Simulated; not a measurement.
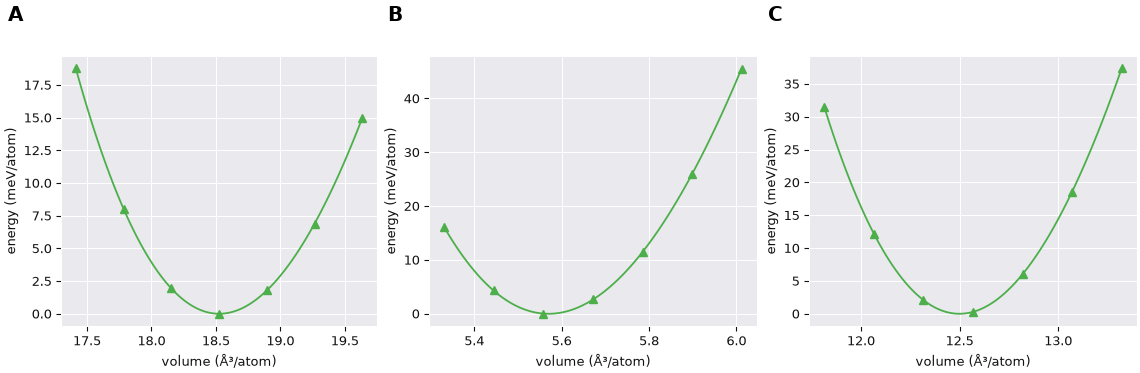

Each panel shows the energy against volume for one of these solids: C, Fd-3m (No. 227); Ge, I4_1/amd (No. 141); HfC, Fm-3m (No. 225).

Computed with an electronic-structure code: plane-wave DFT, no spin polarisation; energies at scaled volumes of the given cell, shape and fractions fixed, counted from the fit's minimum, third-order Birch-Murnaghan fit. Level: HSE06.

Question: Which panel belongs to which solid?

Answer: A is Ge (energy from 0.00 meV/atom to 18.78 meV/atom, V0 18.52 Å³/atom, B0 80.3 GPa); B is C (energy from −0.01 meV/atom to 45.55 meV/atom, V0 5.57 Å³/atom, B0 470 GPa); C is HfC (energy from 0.30 meV/atom to 37.37 meV/atom, V0 12.5 Å³/atom, B0 245 GPa).

For Ge, limits of the calculation: coarse k mesh; the atomic fractions, and in a volume scan the shape, are frozen while scaling, which makes layered, chain and framework solids too stiff.

Time and hardware: 3 timed runs behind this (HSE06 equation of state; inputs of 2 atoms) needed 1.7 to 3.6 min of wall time each, on 2 threads of AMD EPYC 7R13 (Zen 3). The hosts were shared with other jobs. The program was a development build.
